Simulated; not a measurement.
SnS: geometry relaxation (part 2 of 2)

SnS (Cmcm, 4 atoms in the cell); DFT PBEsol, scalar-relativistic, plane waves, PAW, no spin polarisation; cutoff 420 eV, 10×10×10 k-mesh, Gaussian smearing of 0.02 eV. The structure derives from a Materials Project entry.

Geometry of the input (Å; fractional positions):
```
2.0452  -5.8981  0.0000
2.0452  5.8981  0.0000
0.0000  0.0000  4.0903
Sn 0.8718  0.1282  0.7500
Sn 0.1282  0.8718  0.2500
S  0.6539  0.3461  0.7500
S  0.3461  0.6539  0.2500
```

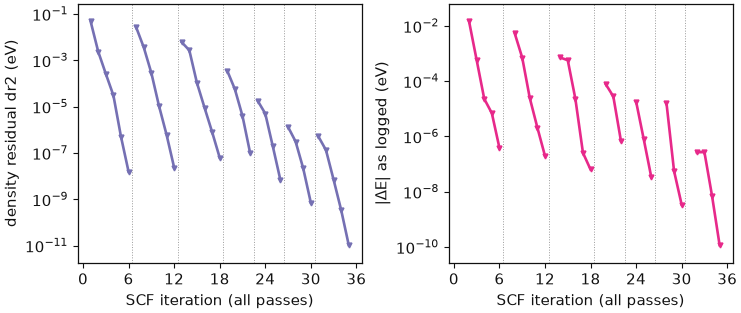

*Convergence of the self-consistent field: density residual dr2 and size of the energy change against the SCF iteration. The dotted lines part the SCF passes of the relaxation: geometry steps, rejected trials and re-solves on a re-selected basis.*

The 7 passes take 4 to 6 iterations each, 35 in all.

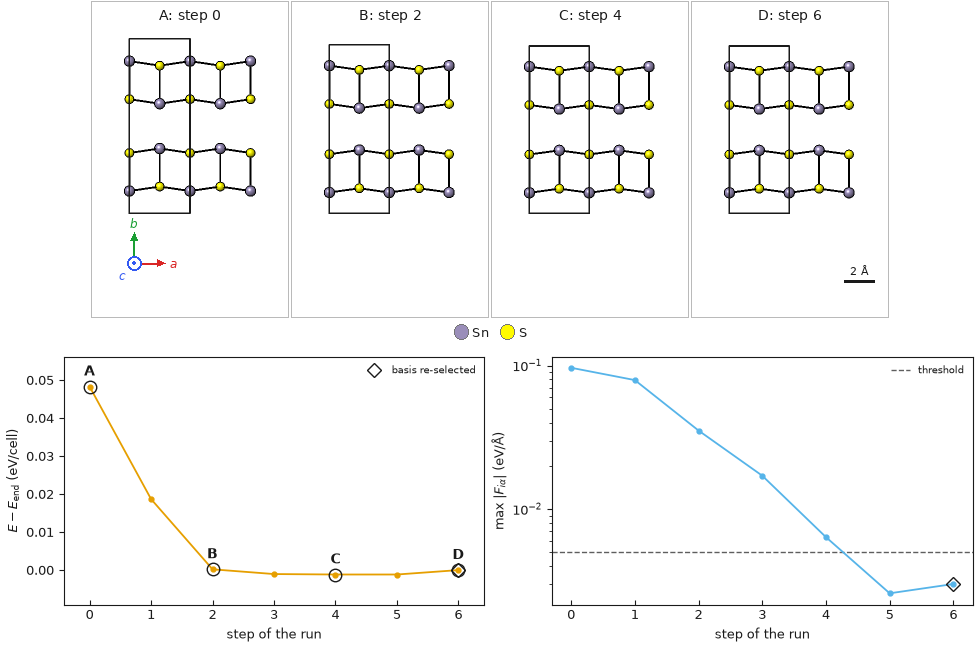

*Frames of the relaxation (ball-and-stick view of the cell 2 times as large as that of the calculation, set on its symmetry axes, repeated 2 × 1 × 1, along the c axis) above the curves, on which the letters mark them (the first geometry is step 0 here and step 1 in the log).*

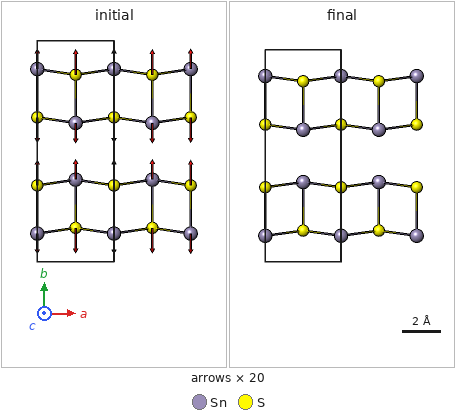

*Before (left) and after (right) the relaxation, at one scale (ball-and-stick view of the cell 2 times as large as that of the calculation, set on its symmetry axes, repeated 2 × 1 × 1, along the c axis). The red arrows give the displacements (without the part carried along by the change of the cell), magnified 20 times.*

The energy falls by 49.5 meV per cell of the calculation in 5 geometry steps. Largest force component: 0.096 eV/Å at the start, 0.003 eV/Å at the end. The pressure goes from −1.79 to 0.01 GPa. The largest moves relative to the cell, 0.069 Å, are those of S3 and S4. By element the largest moves are S 0.069 Å, Sn 0.055 Å. The volume changes by −6.6 %, with a 4.090 → 4.038 Å (−1.3 %), b 11.796 → 11.306 Å (−4.2 %), c 4.090 → 4.039 Å (−1.2 %). Among the contacts that change: Sn1–S4 2.908 → 2.869 Å, Sn1–S3 2.570 → 2.588 Å. The space group stays Cmcm (No. 63). A last SCF at the same geometry on a re-selected plane-wave basis shifts the energy by +1.2 meV per cell of the calculation. (Atoms are counted from 1 in the order of the input.)

```
basis re-selected at this cell: Δ(F+E_penalty+E_count) = +1.162e-3 eV, ΔP = -0.002 GPa vs the last step (what re-selecting the basis moved, of the pressure what is left beyond the Pulay correction that the steps carried, after the strain that the cell walked since its last selection, with what the two solves' SCF thresholds leave and, on support functions, any second-order correction that the steps lacked; it is no measure of the basis error at this ecutwfc). The dense FFT grid was sized anew with the basis: this SCF ran on 45×45×27 points, the steps before it on 45×45×30, so part of this shift can come from that change (see relax.cell in the input reference). This SCF's stress stands 2.39e-2 GPa from its target on what of the cell is left free (relax.cell.stress_tol is 5.00e-2 GPa) and its largest allowed force component is 3.00e-3 eV/Å (relax.f_tol is 5.00e-3 eV/Å): within both
SCF converged after 5 iterations
Free energy (F): -13671.252232 eV
Harris-Foulkes:  -13671.252232 eV  (|F-HF|=5.46e-12)
Internal energy: -13671.252213 eV  (E = F + TS)
E sigma→0 (E₀):  -13671.252223 eV
Entropy (-TS):   -0.000019 eV (-0.005 meV/atom)
Fermi energy:    9.140394 eV
--- Per-component energies (eV) ---
  E_band       = -181.250315
  E_kinetic    = 584.931285
  E_local      = -2057.474497  (includes V_loc(G=0)·N_el)
  E_nonlocal   = -4.234519
  E_hartree    = 1187.880850
  E_xc         = -952.434292
  E_vxc        = -370.144967  (∫ρ·V_xc dr)
  E_paw        = -9292.922902  (= ΣΔE_a)
  E_vpaw       = -710.089325  (= ΣTr[D̂ρ^β])
  E_aug_tail   = 0.000002  (compensation charges beyond the density's cutoff)
  E_ewald      = -3137.691720
  E_core_change = 0.693578  (= ΣΔE_core)
  E_smearing   = -0.000019  (= −TS)
  E_closure    = -0.000000  (closes the sum)
  Σ components = -13671.252232   (vs F -13671.252232, Δ=0.00e0)
--- Forces (eV/Å), atoms counted from 1 ---
  atom   1  Sn     0.00000000    -0.00300280     0.00000000
  atom   2  Sn     0.00000000     0.00300280     0.00000000
  atom   3  S      0.00000000     0.00290454     0.00000000
  atom   4  S      0.00000000    -0.00290454     0.00000000
  max |Σ_I F_I| component: 8.67e-19 eV/Å
--- Stress (GPa, compression-positive) ---
        0.000387       0.000000       0.000000
        0.000000       0.023907       0.000000
        0.000000       0.000000      -0.001702
  P = ⅓ Tr σ = 0.0075 GPa (0.075 kbar)
--- Band table (eV; the first three rows and the last of 186) ---
  k-point 0: bands = ["-12.4285", "-12.4222", "-12.3994", "-12.3981", "-12.3975", "-12.3955", "-12.3641", "-12.3524", "-12.3494", "-12.3058", "-5.2080", "-3.2551", "2.9017", "3.0809", "4.1477", "4.9680", "5.3559", "6.2194", "6.7781", "8.1988", "12.2777", "12.9640", "13.0931", "13.7388"]
  k-point 1: bands = ["-12.4248", "-12.4211", "-12.4046", "-12.3999", "-12.3975", "-12.3905", "-12.3638", "-12.3515", "-12.3487", "-12.3082", "-5.1457", "-3.2574", "2.5939", "3.1269", "3.9249", "5.2192", "5.4334", "6.2858", "6.9582", "8.1391", "12.2945", "12.7290", "13.1258", "13.3789"]
  k-point 2: bands = ["-12.4185", "-12.4156", "-12.4077", "-12.4045", "-12.4024", "-12.3814", "-12.3633", "-12.3496", "-12.3471", "-12.3150", "-4.9632", "-3.2828", "2.0192", "3.0436", "3.6529", "5.6263", "5.6581", "6.4676", "7.3688", "7.9894", "11.8428", "11.9425", "12.3605", "13.2437"]
  k-point 185: bands = ["-12.4155", "-12.4155", "-12.4096", "-12.4096", "-12.3855", "-12.3855", "-12.3498", "-12.3498", "-12.3332", "-12.3332", "-3.8577", "-3.8577", "0.8128", "0.8128", "6.6118", "6.6118", "6.8369", "6.8369", "7.7882", "7.7882", "10.8871", "10.8871", "11.2802", "11.2802"]
--- Relaxed structure (6 steps of the walk, 6 accepted, 1 SCFs on fresh bases) ---
  F+E_penalty+E_count = -13671.25223219 eV   max|allowed force component| = 3.003e-3 eV/Å   (the final SCF, on the basis selected at the relaxed cell)
  cell:  # Å, volume = 92.2113 Å³
    - [2.019093408051895, -5.653061535729457, 0.0]
    - [2.019093408051895, 5.653061535729457, 0.0]
    - [0.0, 0.0, 4.039373539556793]
  atoms:
    - { symbol: Sn, position: [0.8766758496495461, 0.12332415035045385, 0.7499999999999999] }
    - { symbol: Sn, position: [0.12332415035045385, 0.8766758496495461, 0.25] }
    - { symbol: S, position: [0.6477857522509155, 0.3522142477490845, 0.7499999999999999] }
    - { symbol: S, position: [0.3522142477490845, 0.6477857522509155, 0.25] }
```

### Trajectory as extended XYZ (Å, eV, eV/Å), 7 frames, from step=1 to step=7
```
4
Lattice="2.0452 -5.8981 0.0000 2.0452 5.8981 0.0000 0.0000 0.0000 4.0903" Properties=species:S:1:pos:R:3:forces:R:3 step=1 energy=-13671.20392 pressure_GPa=-1.79
Sn    2.0452   -4.3856    3.0677    0.0000  -0.0629   0.0000
Sn    2.0452    4.3856    1.0226    0.0000   0.0629   0.0000
S     2.0452   -1.8151    3.0677    0.0000   0.0964   0.0000
S     2.0452    1.8151    1.0226    0.0000  -0.0964   0.0000
4
Lattice="1.9917 -5.6105 0.0000 1.9917 5.6105 0.0000 0.0000 0.0000 3.9826" Properties=species:S:1:pos:R:3:forces:R:3 step=2 energy=-13671.23354 pressure_GPa=2.10
Sn    1.9917   -4.2483    2.9869    0.0000  -0.0668   0.0000
Sn    1.9917    4.2483    0.9956    0.0000   0.0668   0.0000
S     1.9917   -1.6694    2.9869    0.0000   0.0792   0.0000
S     1.9917    1.6694    0.9956    0.0000  -0.0792   0.0000
4
Lattice="2.0202 -5.6960 0.0000 2.0202 5.6960 0.0000 0.0000 0.0000 4.0398" Properties=species:S:1:pos:R:3:forces:R:3 step=3 energy=-13671.25203 pressure_GPa=-0.15
Sn    2.0202   -4.2817    3.0298    0.0000  -0.0352   0.0000
Sn    2.0202    4.2817    1.0099    0.0000   0.0352   0.0000
S     2.0202   -1.6969    3.0298    0.0000   0.0261   0.0000
S     2.0202    1.6969    1.0099    0.0000  -0.0261   0.0000
4
Lattice="2.0198 -5.6582 0.0000 2.0198 5.6582 0.0000 0.0000 0.0000 4.0390" Properties=species:S:1:pos:R:3:forces:R:3 step=4 energy=-13671.25327 pressure_GPa=-0.03
Sn    2.0198   -4.2646    3.0292    0.0000   0.0021   0.0000
Sn    2.0198    4.2646    1.0097    0.0000  -0.0021   0.0000
S     2.0198   -1.6780    3.0292    0.0000   0.0171   0.0000
S     2.0198    1.6780    1.0097    0.0000  -0.0171   0.0000
4
Lattice="2.0188 -5.6533 0.0000 2.0188 5.6533 0.0000 0.0000 0.0000 4.0389" Properties=species:S:1:pos:R:3:forces:R:3 step=5 energy=-13671.25339 pressure_GPa=0.03
Sn    2.0188   -4.2592    3.0292    0.0000  -0.0044   0.0000
Sn    2.0188    4.2592    1.0097    0.0000   0.0044   0.0000
S     2.0188   -1.6719    3.0292    0.0000   0.0064   0.0000
S     2.0188    1.6719    1.0097    0.0000  -0.0064   0.0000
4
Lattice="2.0191 -5.6531 0.0000 2.0191 5.6531 0.0000 0.0000 0.0000 4.0394" Properties=species:S:1:pos:R:3:forces:R:3 step=6 energy=-13671.25339 pressure_GPa=0.01
Sn    2.0191   -4.2587    3.0295    0.0000  -0.0026   0.0000
Sn    2.0191    4.2587    1.0098    0.0000   0.0026   0.0000
S     2.0191   -1.6709    3.0295    0.0000   0.0024   0.0000
S     2.0191    1.6709    1.0098    0.0000  -0.0024   0.0000
4
Lattice="2.0191 -5.6531 0.0000 2.0191 5.6531 0.0000 0.0000 0.0000 4.0394" Properties=species:S:1:pos:R:3:forces:R:3 step=7 energy=-13671.25223 pressure_GPa=0.01
Sn    2.0191   -4.2587    3.0295    0.0000  -0.0030   0.0000
Sn    2.0191    4.2587    1.0098    0.0000   0.0030   0.0000
S     2.0191   -1.6709    3.0295    0.0000   0.0029   0.0000
S     2.0191    1.6709    1.0098    0.0000  -0.0029   0.0000
```

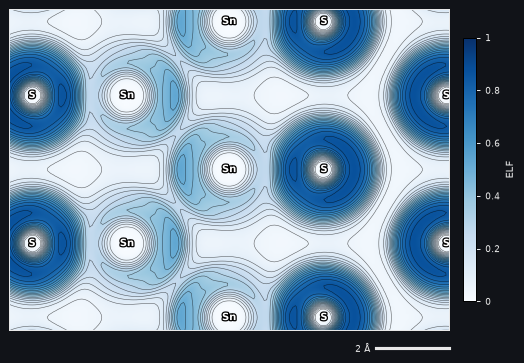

*ELF on the (100) plane of the conventional cell.*

Sn–S (2.59 Å): the ELF is about 0.50 at the midpoint. The fields are those of the smooth PAW valence density.

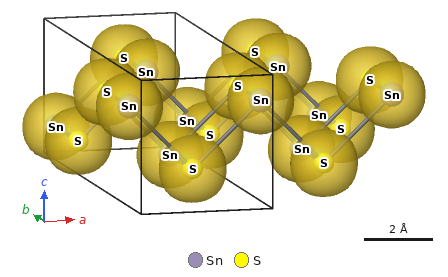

*Isosurface of the valence charge density (pseudo) at 0.5 e/Å³ (yellow), seen slightly off an axis. Sticks mark near contacts. The outline is the cell set on symmetry axes.*

At this value the density breaks into separate islands; it holds about 70 % of the electrons treated as valence (semicore included). It is pinched off along the Sn–S (2.59 Å) and Sn–S (2.87 Å) contacts. On the grid the lowest density along these lines, outside the cores, is 0.41 e/Å³ (Sn–S, 2.59 Å) and 0.25 e/Å³ (Sn–S, 2.87 Å).

Run time: a run of the PBEsol cell relaxation behind this (4 atoms in its input) took 2.7 min (wall time) on one thread of Intel Xeon Platinum 8488C (Sapphire Rapids), with a peak memory of 0.71 GiB. Command: `dft run input.yaml --threads 1 --pin off --max-ram 2560MiB --backend cpu --events-out ev --progress --plain --runs-dir out`. The host was shared, so the time is rough. The program was a development build.
